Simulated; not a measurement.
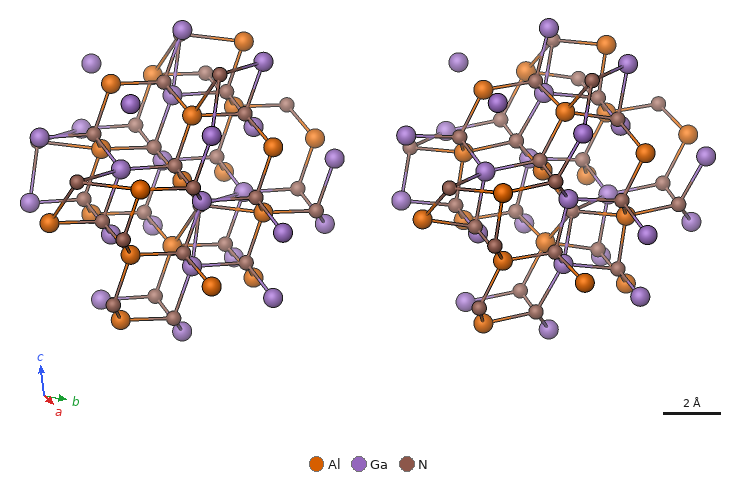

Two geometries of a defect cell of composition Al4Ga4N7 (cell charge +3) (started half-way along a vacancy jump, in the symmetry of that start), drawn at one scale. One is the start of a relaxation, the other its converged end. The picture is a ball-and-stick view of the atoms within 5.8 Å of the atom that moves most (axes of the cell of the calculation), seen slightly off an axis.

Level of theory: DFT PBE, scalar-relativistic, plane waves, PAW. Set-up: plane-wave cutoff 420 eV; k-point mesh 4 × 4 × 4; occupations gaussian; smearing width 0.05 eV; no spin polarisation; atoms relaxed in a fixed cell; force threshold 0.02 eV/Å; at most 60 steps.

**Which of the two is the end point?**

The right one is the relaxed one. The largest move is that of an Al atom, 0.48 Å along [0 −1 1]. By element the largest moves are Al 0.48 Å, N 0.30 Å, Ga 0.15 Å. The cell stays as it was. Among the contacts that change: Al–N 1.120 → 1.871 Å, Al–N 2.505 → 2.226 Å, Ga–N 2.497 → 2.314 Å, Ga–N 1.968 → 1.809 Å. Among the angles between lasting bonds that change: Al–N–Ga 109.3° → 90.1°, Al–N–Ga 109.3° → 128.1°, N–Ga–N 110.6° → 127.8°. The energy falls by 19.470 eV per cell of the calculation in 7 geometry steps. The largest force component goes from 64 to 0.0062 eV/Å.

Limits of the set-up: the periodic images lie only 6.3 Å apart, so the values are limited by the cell's size; the cell is charged, on a uniform background, and energies carry no finite-size correction.

Cost: the PBE relaxation behind this (15 atoms in its input) took 49 s of wall time on 4 threads of Intel Xeon Platinum 8259CL (Skylake/Cascade Lake), with a peak memory of 0.79 GiB. Command: `dft run input.yaml --threads 4 --pin off --max-ram 9216MiB --backend cpu --events-out ev --progress --plain --runs-dir out`. The host was shared with other jobs. The program was a development build.
